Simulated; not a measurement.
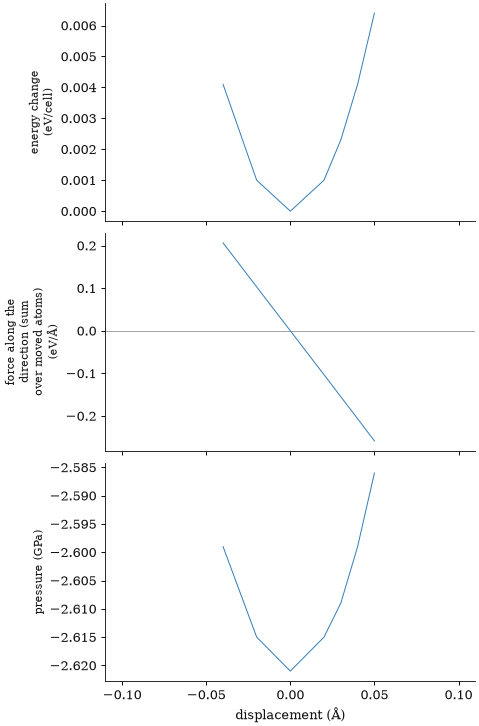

The plot gives the computed energy change, force along the direction (sum over moved atoms) and pressure against displacement for Ag, space group Fm-3m (No. 225).

Starting cell:
```xyz
8
Lattice="-4.0862 -4.0862 0.0000 0.0000 -4.0862 4.0862 -4.0862 0.0000 4.0862" Properties=species:S:1:pos:R:3 pbc="T T T"
Ag   -2.0431   -2.0431    0.0000
Ag    0.0000    0.0000    0.0000
Ag   -2.0431   -4.0862    2.0431
Ag    0.0000   -2.0431    2.0431
Ag   -4.0862   -2.0431    2.0431
Ag   -2.0431    0.0000    2.0431
Ag   -4.0862   -4.0862    4.0862
Ag   -2.0431   -2.0431    4.0862
```

Computed with an electronic-structure code: one atom of a crystal moved along a line, all else fixed, by plane-wave density functional theory with PAW datasets, free energies less that of the undisturbed cell, pressure positive in compression; scalar-relativistic. Level: PBEsol, no spin polarisation.

- wave cutoff: 420 eV
- k mesh: 10×10×10
- occupations: Gaussian
- smearing width: 0.15 eV
- k shift: (0, 0, 0) (mesh steps)
- start: as given
- moved atom: 1
- direction: (0.7071, 0.7071, 0) (Cartesian unit vector)

The points at displacement −0.08, −0.04, 0.02, 0.06 and 0.1 follow from computed ones by symmetry.

The points at displacement −0.10 Å, −0.08 Å, −0.06 Å, 0.06 Å, 0.07 Å, 0.08 Å, 0.09 Å and 0.10 Å are left out of the plot. What values does the calculation give there?

```csv
displacement (Å),energy change (eV/cell),force along the direction (sum over moved atoms) (eV/Å),pressure (GPa)
-0.10,0.0260,0.52,-2.482
-0.08,0.0166,0.42,-2.532
-0.06,0.0093,0.31,-2.571
0.06,0.0093,-0.31,-2.571
0.07,0.0127,-0.36,-2.553
0.08,0.0166,-0.42,-2.532
0.09,0.0210,-0.47,-2.508
0.10,0.0260,-0.52,-2.482
```

Limits of the calculation: reference crystal is not relaxed.

Timing: 10 of the runs behind this (PBEsol single point; inputs of 8 atoms) needed 15 s to 2.1 min of wall time each (median 88 s), on 2 threads of Arm Neoverse V1. Launch command: `dft run input.yaml --threads 2 --pin off --max-ram 5120MiB --backend cpu --events-out ev --progress --plain --runs-dir out`. The hosts were shared with other jobs. The program was a development build.
